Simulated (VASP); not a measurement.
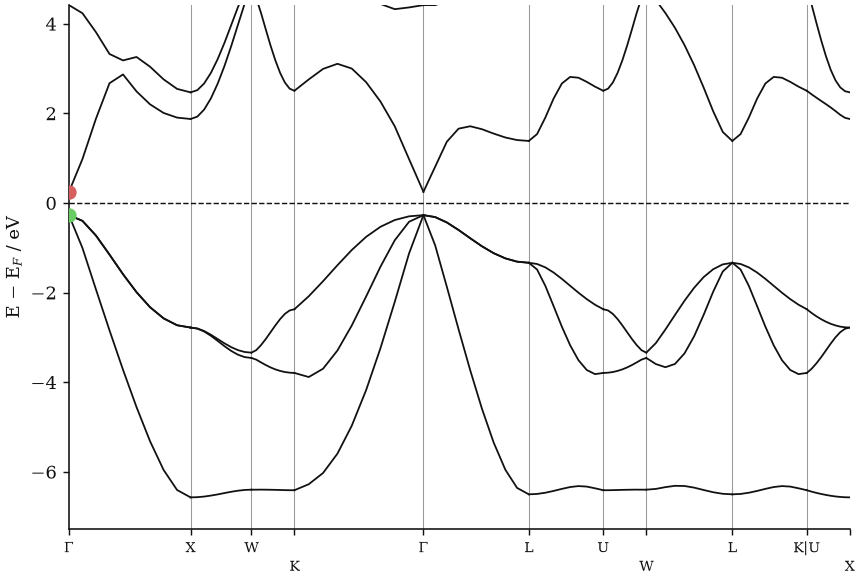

Write a caption that states what the plot shows.

Band structure of zincblende InAs, space group F-43m (No. 216), 2 atoms in the primitive cell (cubic a = 6.058 Å). Method: HSE06, VASP PAW PBE potentials, release 64 (In_d, As), no spin polarisation, no spin-orbit coupling, 6×6×6 k mesh, 520 eV cutoff, Fermi-Dirac smearing of 0.02 eV (VASP). Energies are counted from the Fermi level.

The bands leave a gap. The gap along this path is 0.52 eV and direct: both edges lie at Γ. Three bands meet at the valence-band top at Γ: it is triply degenerate (spin aside). The direct gaps are 4.65 eV at X, 4.88 eV at K and 0.52 eV at Γ.

The PAW data sets were made with another functional. Spin-orbit coupling is left out, which matters for In and As. The cell was derived from a database entry in an earlier step, so it needn't be the measured one.

The HSE06 band structure behind this (2 atoms in its input) took 83 min (wall time) on one MPI rank of Intel Xeon Platinum 8488C (Sapphire Rapids). The command was `mpirun -np 1 vasp_std > vasp.out`. The host was shared, so the time is rough.
